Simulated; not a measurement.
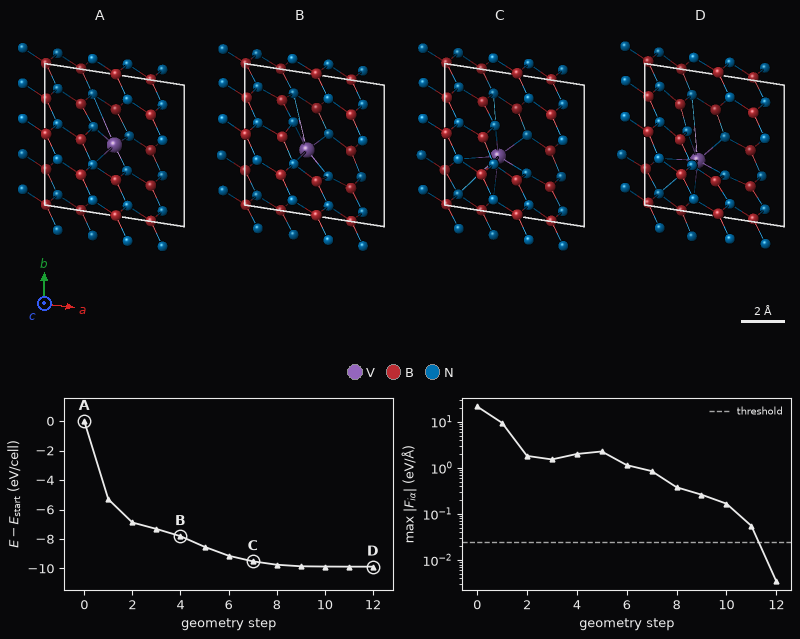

Frames of a relaxation of a defect cell of composition VB$_{15}$N$_{16}$, marked on the history of the run. The picture is a ball-and-stick view of the cell of the calculation (origin shifted), seen along the c axis.

Case: V on a B site (a), charge +0, atoms relaxed at the host's cell.

Computed with DFT PBE+D3(BJ), scalar-relativistic, plane waves, PAW. Set-up: plane-wave cutoff 420 eV; k-point mesh 2 × 2 × 2; occupations gaussian; smearing width 0.01 eV; mesh shifted by (0.5, 0.5, 0.5); collinear spin; atoms relaxed in a fixed cell; force threshold 0.025 eV/Å; at most 45 steps.

Question: Describe the path.

Answer: The atom that moves furthest is the V atom (1.27 Å along [−1 −1 −1]). By element the largest moves are V 1.27 Å, N 0.36 Å, B 0.17 Å. The cell stays as it was. Among the contacts that change: N–V 3.605 → 2.398 Å, N–V 3.580 → 2.398 Å, N–V 3.546 → 2.398 Å, N–V 1.423 → 1.881 Å. New near contacts form: N–V (3.55 → 2.40 Å), N–V (3.58 → 2.40 Å), N–V (3.61 → 2.40 Å). Bond angles that change, for instance: N–V–N 126.8° → 92.2°, N–V–N 119.4° → 92.2°, N–V–N 113.4° → 92.2°. The energy falls by 9.877 eV per cell of the calculation in 12 geometry steps. The largest force component goes from 21 to 0.0035 eV/Å. From step 0 to 4: the V atom moves most (0.48 Å), energy −7.808 eV per cell of the calculation. From step 4 to 7: the V atom moves most (0.58 Å), energy −1.704 eV per cell of the calculation. From step 7 to 12: an N atom moves most (0.50 Å), energy −0.365 eV per cell of the calculation.

| step | E − E(0), meV/atom | largest force component, eV/Å |
| --- | --- | --- |
| 0 | 0.00 | 21.4727 |
| 1 | -165.69 | 9.4964 |
| 2 | -215.01 | 1.8219 |
| 3 | -228.71 | 1.5268 |
| 4 | -244.01 | 2.0056 |
| 5 | -266.55 | 2.2724 |
| 6 | -285.44 | 1.1497 |
| 7 | -297.25 | 0.8533 |
| 8 | -304.54 | 0.3807 |
| 9 | -307.84 | 0.2629 |
| 10 | -308.40 | 0.1679 |
| 11 | -308.66 | 0.0554 |
| 12 | -308.67 | 0.0035 |

Limits of the set-up: the periodic images lie only 6.7 Å apart, so the values are limited by the cell's size.

The PBE+D3(BJ) relaxation behind this (32 atoms in its input) needed 2.2 min on 4 threads of Intel Xeon Platinum 8259CL (Skylake/Cascade Lake), with a peak memory of 1 GiB. Command: `dft run input.yaml --threads 4 --pin off --max-ram 10240MiB --backend cpu --events-out ev --progress --plain --runs-dir out`. The machine was shared, and the program was a development build.
